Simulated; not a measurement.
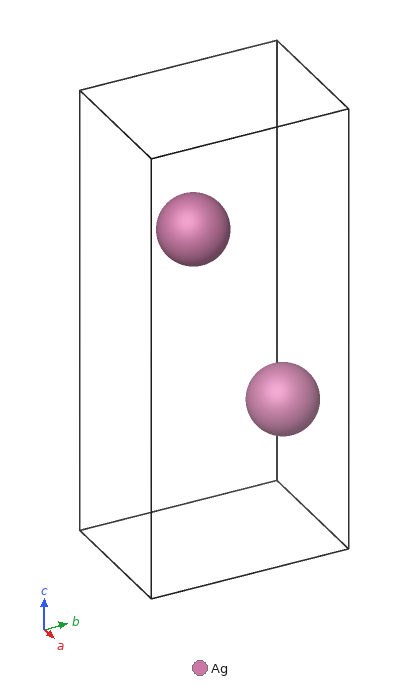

An orthographic ball-and-stick view of the structure, slightly off an axis. One simulation cell is outlined, and atoms on its boundary appear in each equivalent place.

The calculation's input:
```yaml
crystal:
  lattice:
    - [2.9299980804, 0.0, 0.0]
    - [-1.4649990402, 2.5374527707, 0.0]
    - [0.0, 0.0, 4.79]
  atoms:
    - { symbol: Ag, position: [0.3491729893, 0.9031242697, 0.25] }
    - { symbol: Ag, position: [0.6666666667, 0.3333333333, 0.75] }
basis:
  ecutwfc: 500
kpoints:
  mp_grid: { grid: [18, 18, 10] }
hamiltonian:
  xc: r2scan
scf:
  occupations: { method: gaussian, width: 0.15 }
output:
  forces: true
  stress: true
  eigenvalues: true
  write_density: true
  write_potential: true
  elf: true
  volumetric_format: npy
```
Run as:
```sh
dft run input.yaml --threads 1 --pin off --max-ram 2560MiB --backend cpu --events-out ev --progress --plain --runs-dir out
```

All computed values are from the program, DFT r2SCAN, scalar-relativistic, plane waves, PAW. Settings: plane-wave cutoff 500 eV, 18×18×10 k-mesh, Gaussian smearing of 0.15 eV, no spin polarisation.

What does the calculation say: metal or gapped?

Answer. No gap: in this calculation bands cross the Fermi level.

What is the pressure at this volume?

Answer. The computed pressure is 0.5 GPa (compressed: it would expand). The stress isn't hydrostatic: its largest component is 6.8 GPa in size.

Provenance: a structure as deposited in the Crystallography Open Database. The cell was then strained or its atoms displaced on purpose. A calculation with the program used it as input.

At this level of theory the run's own cell isn't at rest (forces up to 0.7 eV/Å), so its distances can differ from those at equilibrium, the more so the softer the solid.

Run time: the r2SCAN single point behind this (2 atoms in its input) took 3.1 min (wall time) on one thread of Intel Xeon at 2.5 GHz (Skylake/Cascade Lake), with a peak memory of 1 GiB. The host was shared, so the time is rough. The program was a development build.
